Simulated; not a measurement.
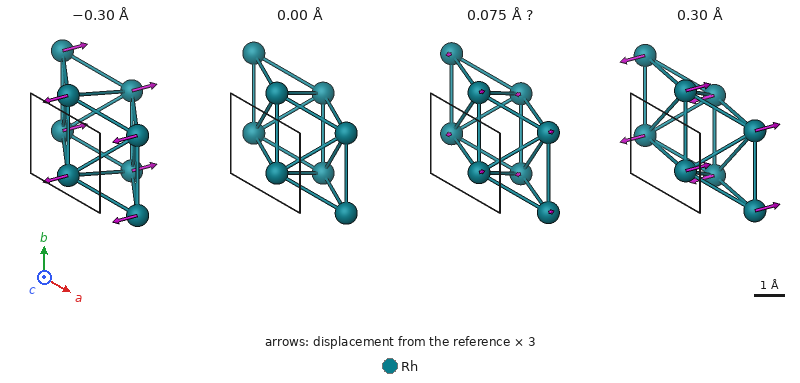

A scan of crystalline Rh (P6_3/mmc): a normal mode at the zone centre (one arbitrary combination within a set of 2 degenerate modes) is frozen in with the cell fixed, the amplitude being the largest displacement of an atom. Style: ball-and-stick. Shown: the cell of the calculation, repeated 2 × 2 × 1 with one cell outlined, along the c axis. Purple arrows: displacements from the reference.

Theory: DFT PBEsol, scalar-relativistic, plane waves, PAW. (plane-wave cutoff 420 eV; k-point mesh 24 × 24 × 14; occupations gaussian; smearing width 0.15 eV; no spin polarisation). Energies (free energies at the smearing named) are counted from the relaxed crystal.

```json
{"largest displacement (Å)": "−0.3000", "ΔE (meV/cell)": "518"}
{"largest displacement (Å)": "−0.2250", "ΔE (meV/cell)": "346"}
{"largest displacement (Å)": "−0.1500", "ΔE (meV/cell)": "175"}
{"largest displacement (Å)": "−0.0750", "ΔE (meV/cell)": "48"}
{"largest displacement (Å)": "0.0000", "ΔE (meV/cell)": "0"}
{"largest displacement (Å)": "0.0750", "ΔE (meV/cell)": "?"}
{"largest displacement (Å)": "0.1500", "ΔE (meV/cell)": "204"}
{"largest displacement (Å)": "0.2250", "ΔE (meV/cell)": "428"}
{"largest displacement (Å)": "0.2625", "ΔE (meV/cell)": "557"}
{"largest displacement (Å)": "0.3000", "ΔE (meV/cell)": "692"}
```

Estimate the missing energy from the other rows, and compare with the calculation.

A straight line between the two neighbours gives 102 meV/cell. A cubic through the four nearest rows (−0.0750, 0.0000, 0.1500, 0.2250) gives, with Lagrange weights, (−0.1667)(48) + (0.6667)(0) + (0.6667)(204) + (−0.1667)(428) = 57 meV/cell. The calculation gives 53 meV/cell, so the cubic is 4 meV/cell too high and the straight line 49 meV/cell too high, as the curve bends upwards here.

The whole profile:

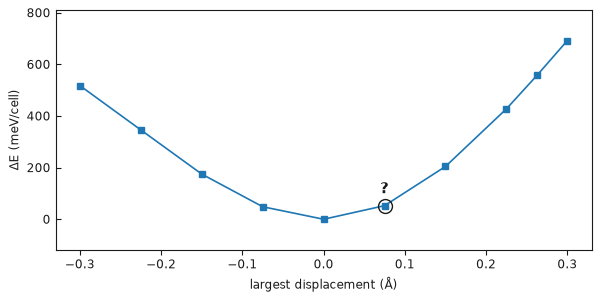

Wall-clock times, where recorded: PBEsol single point (10 runs, 2 atoms), 7 to 33 s each; PBEsol phonon run, 64 s. They ran on 2 threads of Arm Neoverse V2. Launch command: `dft run input.yaml --threads 2 --pin off --max-ram 5120MiB --backend cpu --events-out ev --progress --plain --runs-dir out`. This isn't a like-for-like benchmark. The hosts were shared, so the times are rough. The program was a development build.
